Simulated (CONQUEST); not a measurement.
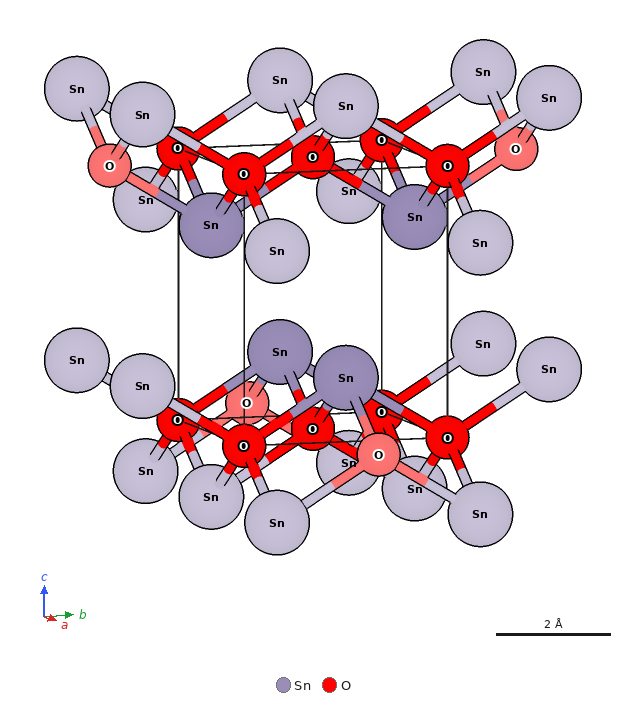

The structure as given in the input (ball-and-stick view of the cell of the calculation, seen slightly off an axis; neighbours outside the cell are drawn fainter). Near neighbours in the crystal (not all of them lie inside the picture): Sn has 4 O at 2.20 Å; O has 4 Sn at 2.20 Å.

## Run report: SnO, single-point calculation at one volume of an equation of state

- system: SnO (P4/nmm, 4 atoms in the cell)
- method: Kohn-Sham DFT of a periodic cell, PBEsol, PseudoDojo NC PBEsol, no spin polarisation (CONQUEST 1.3)

The structure derives from a Materials Project entry. It belongs to a series of runs on one base structure; here: volume scaled by 0.96.

## Log
```
Simulation cell dimensions:     7.1094 a0 x     7.1094 a0 x     9.1101 a0

      Atomic coordinates (a0)
         Atom         X         Y         Z  Species
            1    0.0000    3.5547    2.1443        1
            2    3.5547    0.0000    6.9658        1
            3    0.0000    0.0000    0.0000        2
            4    3.5547    3.5547    0.0000        2

         Monkhorst-Pack mesh:   7 x   7 x   6 gamma-centred
        This calculation includes non-local pseudopotentials,
         with a maximum core radius of      7.49378415

    Job title: SnO
    Job to be run: static calculation

    Ground state search:
      Support functions represented with PAO basis
      1:1 PAO to SF mapping
      Non-spin-polarised electrons
      Solving for the K matrix using diagonalisation
      Using Fermi-Dirac smearing

    Integration grid size:     40 x   40 x   60

    Integration grid spacing:  0.178 a0 x 0.178 a0 x 0.152 a0

    Number of species:  2
    --------------------------------------------------------
    |   #  mass (au)  Charge (e)  SF Rad (a0)  NSF  Label  |
    --------------------------------------------------------
    |   1    118.710      14.000        7.820   18  Sn     |
    |   2     16.000       6.000        5.154   13  O      |
    --------------------------------------------------------
          SCF tolerance:                 0.00000100
          SCF iterations:               100

    LibXC version:  6. 2. 2
    Using the GGA functional Perdew, Burke & Ernzerhof SOL
    Using the GGA functional Perdew, Burke & Ernzerhof SOL

           radial cut-off to be used is taken to be max PAO cut-off radius for this species:    7.493784

           greatest ang. mom. for making density from PAOs:  2

           radial cut-off to be used is taken to be max PAO cut-off radius for this species:    4.856058

           greatest ang. mom. for making density from PAOs:  2
    Minimum blocs/proc is     1500. Maximum blocs/proc is     1500
    set_atom_dens: In set_atomic_density, electrons :      40.000000000000
 matrix_size & matrix_size_padH =           62          62

    Screened ion int: energy:    -144.417984679725 Ha

    new_SC_potl: Starting.  Tolerance:  0.10000E-05

    PulayMixSC: Starting Pulay mixing, A_up =  0.500 A_dn =  0.500
    PulayMixSC: Spin non-polarised calculation.
          Harris-Foulkes Energy            :      -190.315878176945802 Ha
          GroundState Energy (E-(1/2)TS)   :      -190.315878259346078 Ha
          Free Energy (E-TS)               :      -190.315878341746384 Ha
          DFT Total Energy                 :      -189.998306379729314 Ha
          Total number of electrons        :        39.999999999998380
    PulayMixSC: Pulay iteration     1 residual:              0.64821E-02
          Harris-Foulkes Energy            :      -190.264868603845173 Ha
          GroundState Energy (E-(1/2)TS)   :      -190.264955497097333 Ha
          Free Energy (E-TS)               :      -190.265042390349464 Ha
          DFT Total Energy                 :      -190.047848949455329 Ha
          Total number of electrons        :        40.000012881532854
    PulayMixSC: Pulay iteration     2 residual:              0.58340E-02
          Harris-Foulkes Energy            :      -190.211890016632935 Ha
          GroundState Energy (E-(1/2)TS)   :      -190.211904892507704 Ha
          Free Energy (E-TS)               :      -190.211919768382472 Ha
          DFT Total Energy                 :      -190.210121361252448 Ha
          Total number of electrons        :        40.000015884376722
    PulayMixSC: Pulay iteration     3 residual:              0.78286E-03
          Harris-Foulkes Energy            :      -190.211710765968576 Ha
          GroundState Energy (E-(1/2)TS)   :      -190.211745460960771 Ha
          Free Energy (E-TS)               :      -190.211780155952937 Ha
          DFT Total Energy                 :      -190.208302299386105 Ha
          Total number of electrons        :        40.000022001262309
    PulayMixSC: Pulay iteration     4 residual:              0.76505E-03
          Harris-Foulkes Energy            :      -190.210854803253085 Ha
          GroundState Energy (E-(1/2)TS)   :      -190.210875890418180 Ha
          Free Energy (E-TS)               :      -190.210896977583246 Ha
          DFT Total Energy                 :      -190.210847892468962 Ha
          Total number of electrons        :        40.000024236341162
    PulayMixSC: Pulay iteration     5 residual:              0.37309E-04
          Harris-Foulkes Energy            :      -190.210851341120133 Ha
          GroundState Energy (E-(1/2)TS)   :      -190.210872951632098 Ha
          Free Energy (E-TS)               :      -190.210894562144091 Ha
          DFT Total Energy                 :      -190.210851256710669 Ha
          Total number of electrons        :        40.000023930100220
    PulayMixSC: Pulay iteration     6 residual:              0.61929E-05
          Harris-Foulkes Energy            :      -190.210851298683735 Ha
          GroundState Energy (E-(1/2)TS)   :      -190.210872952032787 Ha
          Free Energy (E-TS)               :      -190.210894605381839 Ha
          DFT Total Energy                 :      -190.210851256769303 Ha
          Total number of electrons        :        40.000024707056859
    PulayMixSC: Pulay iteration     7 residual:              0.22876E-05
          Harris-Foulkes Energy            :      -190.210851231646302 Ha
          GroundState Energy (E-(1/2)TS)   :      -190.210872841031119 Ha
          Free Energy (E-TS)               :      -190.210894450415907 Ha
          DFT Total Energy                 :      -190.210851230130800 Ha
          Total number of electrons        :        40.000025354843125
    PulayMixSC: Pulay iteration     8 residual:              0.52577E-06
    PulayMixSC: Reached SCF tolerance of  0.52577E-06 after      8 iterations
      | Number of electrons      =        40.000025
      |* band energy as 2Tr[K.H] =       -28.082894503633867 Ha
      |  screened ion-ion energy =      -144.417984679725180 Ha
      |  Ha correction           =        -0.219221974921132 Ha
      |  XC correction           =       -17.490736974502994 Ha
      | GS Energy as E-(1/2)TS   =      -190.210872841031119 Ha
      | Free Energy as E-TS      =      -190.210894450415907 Ha
      |* Harris-Foulkes energy   =      -190.210851231646302 Ha
      |* DFT total energy        =      -190.210851230130800 Ha
      |  estimated accuracy      =        -0.000000001515502 Ha

    force: Forces on atoms (Ha/a0)
    force:  Atom   X              Y              Z
    force:     1  -0.0000000000   0.0000000000   0.0228144581
    force:     2   0.0000000000   0.0000000000  -0.0228144581
    force:     3   0.0000000000   0.0000000000  -0.0000000000
    force:     4   0.0000000000   0.0000000000   0.0000000000

    force: Maximum force :        0.02281446(Ha/a0) on atom         2 in z direction
    force: Force Residual:        0.01613226 Ha/a0
    force: Total stress:         -7.78715503     0.00000000     0.00000000 GPa
                             0.00000000    -7.78715503     0.00000000
                             0.00000000     0.00000000    -5.55677888
    force: Average pressure:      7.04369632 GPa

    force: Finished force
    get_E_and_F: Change in energy during last step of electronic optimisation:  0.67037E-07

    BIBLIOGRAPHY: Please consider citing the following references in the conquest.bib file

    CONQUEST:         Bowler2002pt, Miyazaki2004, Nakata2020
    Basis:            Bowler2019
    DM:               Bowler:2006xr
    Pseudopotentials: Hamann2013, Bowler2019
    XC references from LibXC:
```

## File coords.dat
```
    7.1094378259     0.0000000000     0.0000000000
    0.0000000000     7.1094378259     0.0000000000
    0.0000000000     0.0000000000     9.1101161111
4
  0.0000000000   0.5000000000   0.2353738600 1 T T T
  0.5000000000   0.0000000000   0.7646261400 1 T T T
  0.0000000000   0.0000000000   0.0000000000 2 T T T
  0.5000000000   0.5000000000   0.0000000000 2 T T T
```

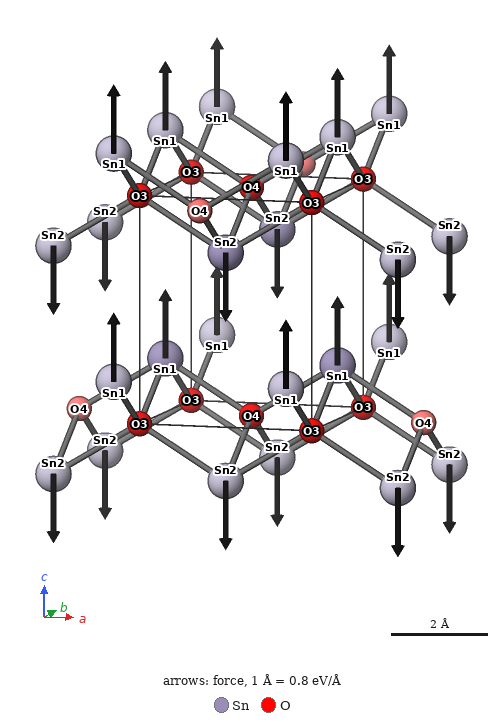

Forces on the atoms as black arrows (ball-and-stick view of the cell of the calculation, seen slightly off an axis; neighbours outside the cell are drawn fainter; atoms are numbered from 1 in the order of the input). The largest act on Sn1, Sn2 (1.17 eV/Å). The geometry is not a stationary point of this energy.

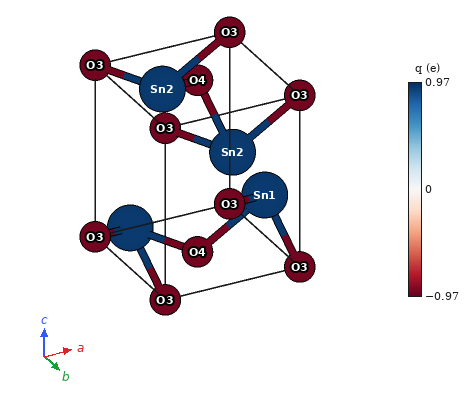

Mulliken charges, as the colour of each atom (ball-and-stick view of the cell of the calculation, seen at an oblique angle; atoms are numbered from 1 in the order of the input). By element: Sn +0.93 and O −0.93 e.

This output came from the following input.

## Input
```
IO.Title SnO
IO.Coordinates coords.dat
IO.FractionalAtomicCoords T
IO.Iprint 2
IO.Iprint_init 1
General.NumberOfSpecies 2
General.PseudopotentialType hamann
AtomMove.TypeOfRun static
AtomMove.FullStress T
Grid.PointsAlongX 40
Grid.PointsAlongY 40
Grid.PointsAlongZ 60
DM.SolutionMethod diagon
Diag.MPMesh T
Diag.GammaCentred T
Diag.MPMeshX 7
Diag.MPMeshY 7
Diag.MPMeshZ 6
Diag.kT 0.00183747
minE.SCTolerance 1e-6
SC.MaxIters 100
IO.AtomChargeOutput T
%block ChemicalSpeciesLabel
1 118.710 Sn
2 16.000 O
%endblock
```

Launched with:
```bash
OMP_NUM_THREADS=1 Conquest
```

## Summary

| quantity | value |
| --- | --- |
| outcome | converged |
| space group (tolerance 0.01 Å) | P4/nmm (129) |
| electrons treated | 40 |
| free energy | −5175.9021 eV |
| Fermi energy | −4.133 eV |
| gap on the k-point mesh | 0.22 eV |
| pressure | 7.04 GPa |
| largest force (length of the vector) | 1.173 eV/Å |
| hardware | 1 thread of Intel Xeon (Granite Rapids), 128 GiB of memory available, shared host |
| wall time | 51 s |
| peak memory | 0.72 GiB |

## Notes

The cell is under a pressure of 7.0 GPa at this level, so it is not at its equilibrium volume.
